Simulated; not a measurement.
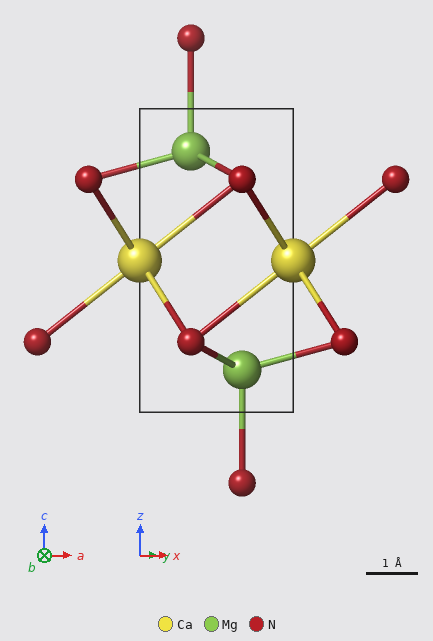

A scan of crystalline CaMg₂N₂ (P-3m1): the ratio of the cell's length along z to its lengths across, counted as 1 for the reference, is changed at fixed volume (a c/a path), with the atoms kept at their fractional coordinates. x, y and z are the Cartesian axes of the input. The picture shows the reference cell. A ball-and-stick model of the cell of the calculation, seen along the b axis.

These are results of DFT PBE, scalar-relativistic, plane waves, PAW, not measurements. Settings: plane-wave cutoff 420 eV; k-point mesh 12 × 12 × 6; occupations gaussian; smearing width 0.05 eV; no spin polarisation. Energies (free energies at the smearing named) are counted from the cell as listed in its source, which wasn't relaxed.

```xyz
5
Lattice="3.5367 0.0000 0.0000 -1.7683 3.0628 0.0000 0.0000 0.0000 6.0585" Properties=species:S:1:pos:R:3 pbc="T T T"
Ca    0.0000    0.0000    3.0293
Mg    0.0000    2.0419    5.2097
Mg    1.7683    1.0209    0.8488
N     0.0000    2.0419    1.4086
N     1.7683    1.0209    4.6499
```

Q: What energies does the calculation give (the relative ratio: 0.85, 0.92, 0.96, 1.00, 1.10, 1.20)?

A:
```
axial ratio over its reference value  energy change (meV/atom)
                                0.85                     101.3
                                0.92                      27.6
                                0.96                       6.9
                                1.00                       0.0
                                1.10                      35.8
                                1.20                     138.1
```

Of the computed points the lowest is at the relative ratio 1.00, 0.0 meV/atom. The end points stand at 101.3 meV/atom (0.85) and 138.1 meV/atom (1.20). The unrelaxed reference is under a pressure of 2.2 GPa. The distortion keeps the space group P-3m1. At the relative ratio 1.20 the cell of the drawing goes a 3.537 → 3.328 Å, b 3.537 → 3.328 Å, c 6.059 → 6.842 Å.

Run times: 6 of the runs behind this (PBE single point; inputs of 5 atoms) needed 3.6 to 5.2 s of wall time each (median 3.9 s), on one thread (processor not recorded). The program was a development build.
